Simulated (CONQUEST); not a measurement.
## Energy of ScAl₃ along an even scaling of the cell

System: ScAl₃ (Pm-3m, 4 atoms in the cell).
Method: Kohn-Sham DFT of a periodic cell, PBE, PseudoDojo NC PBE, no spin polarisation (CONQUEST 1.3).

The 7 runs differ only in the geometry, by an even scaling of the cell at fixed fractional positions. The structure derives from a Materials Project entry.

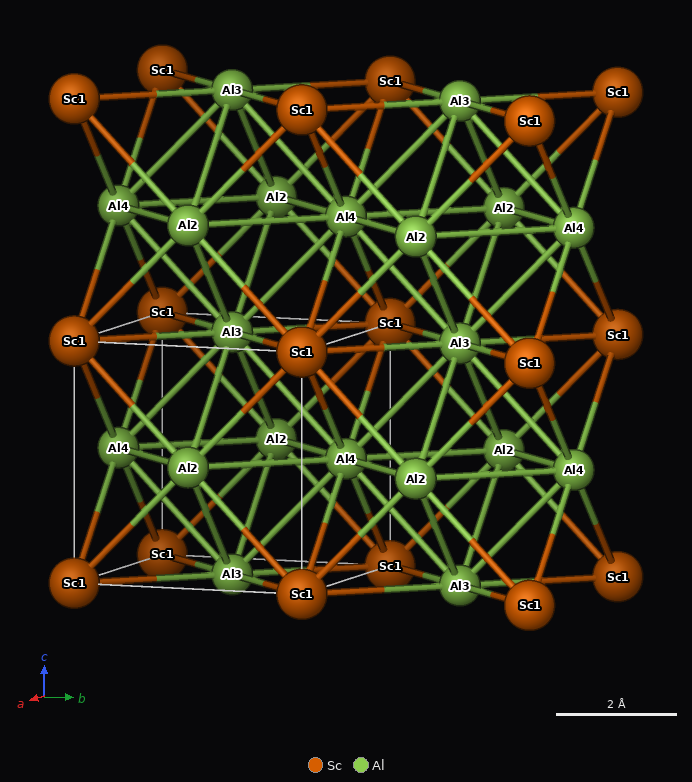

Figure 1. The structure of run 4 (ball-and-stick view of the cell of the calculation, repeated 1 × 2 × 2, seen slightly off an axis; atoms are numbered from 1 in the order of the input).

### Input of run 4
```
IO.Title ScAl3
IO.Coordinates coords.dat
IO.FractionalAtomicCoords T
IO.Iprint 2
IO.Iprint_init 1
General.NumberOfSpecies 2
General.PseudopotentialType hamann
AtomMove.TypeOfRun static
AtomMove.FullStress T
Grid.PointsAlongX 48
Grid.PointsAlongY 48
Grid.PointsAlongZ 48
DM.SolutionMethod diagon
Diag.MPMesh T
Diag.GammaCentred T
Diag.MPMeshX 7
Diag.MPMeshY 7
Diag.MPMeshZ 7
Diag.kT 0.00183747
minE.SCTolerance 1e-6
SC.MaxIters 100
IO.AtomChargeOutput T
%block ChemicalSpeciesLabel
1 44.960 Sc
2 26.980 Al
%endblock
```

Command:
```bash
OMP_NUM_THREADS=1 Conquest
```

Lattice vectors (Å) and fractional positions of run 4:
```
   4.087807    0.000000    0.000000
   0.000000    4.087807    0.000000
   0.000000    0.000000    4.087807
Sc  0.000000  0.000000  0.000000
Al  0.000000  0.500000  0.500000
Al  0.500000  0.500000  0.000000
Al  0.500000  0.000000  0.500000
```

Run 3 has the same physical settings and fractional positions; its lattice vectors (Å) are:
```
   4.060371    0.000000    0.000000
   0.000000    4.060371    0.000000
   0.000000    0.000000    4.060371
```

### Results, with one run withheld

```tsv
run	volume per atom (Å³)	free energy per atom, from the lowest run given (meV)	pressure (GPa)
1	16.052	35.06	8.13
2	16.394	20.15	5.87
3	16.735	?	?
4	17.077	2.78	2.21
5	17.419	0.00	0.38
6	17.760	0.43	−0.87
7	18.102	3.81	−2.35
```

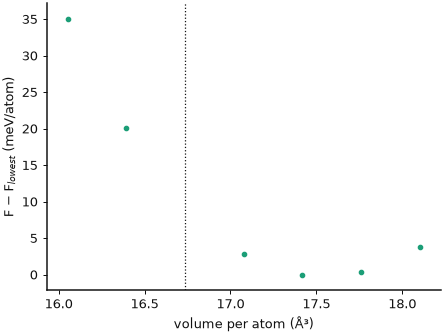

Figure 2. Free energy per atom of the runs given; the dotted line marks run 3.

Fit the runs given and predict run 3.

A cubic polynomial in V^(−2/3) (the Birch–Murnaghan form), fitted to the 6 runs given, misses them by at most 0.11 meV per atom. With x = V^(−2/3) − 0.15061 Å⁻², it reads F = 2.4681 + 2177.6 x + 4.3318e+05 x² − 5.1789e+05 x³ (meV per atom). At run 3 it gives 9.49 meV per atom, and the run itself gives 9.48. The slope of the fit gives a pressure −dF/dV of 4.01 GPa there, and the run prints 4.08 GPa. The two needn't agree exactly: the fit is approximate, and the printed stress carries an error of its own. The fit has its minimum at 17.544 Å³ per atom, where V d²F/dV² gives 77.8 GPa: the bulk modulus at this level, since symmetry fixes the shape and the positions.

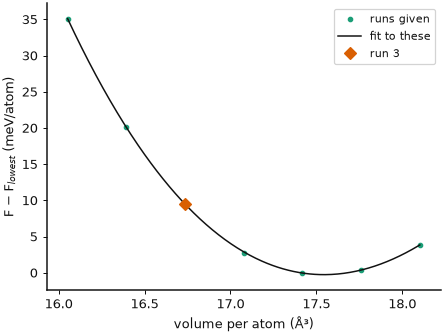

Figure 3. The fit and the withheld run.

### Some lines of the output (run 3)
```
[...]
          DFT Total Energy                 :       -55.385527760089019 Ha
          Free Energy (E-TS)               :       -55.386140402660182 Ha
          DFT Total Energy                 :       -55.385463098473096 Ha
          Free Energy (E-TS)               :       -55.386111233038633 Ha
          DFT Total Energy                 :       -55.385545312673386 Ha
          Free Energy (E-TS)               :       -55.386082875069896 Ha
          DFT Total Energy                 :       -55.385625514793006 Ha
          Free Energy (E-TS)               :       -55.386083517568331 Ha
          DFT Total Energy                 :       -55.385626097449631 Ha
          Free Energy (E-TS)               :       -55.386083088538854 Ha
          DFT Total Energy                 :       -55.385625738582391 Ha
      | Free Energy as E-TS      =       -55.386083088538854 Ha
      |* DFT total energy        =       -55.385625738582391 Ha
    force: Average pressure:      4.08406065 GPa
```

Notes: With a small basis of atomic orbitals these values can differ much from converged plane-wave results.

Timing: 7 timed runs behind this (PBE equation of state) took 1.7 to 2.1 min of wall time each (median 1.8 min), on one thread of Intel Xeon at 2.6 GHz (Ice Lake). The hosts were shared with other jobs, which can slow a run.
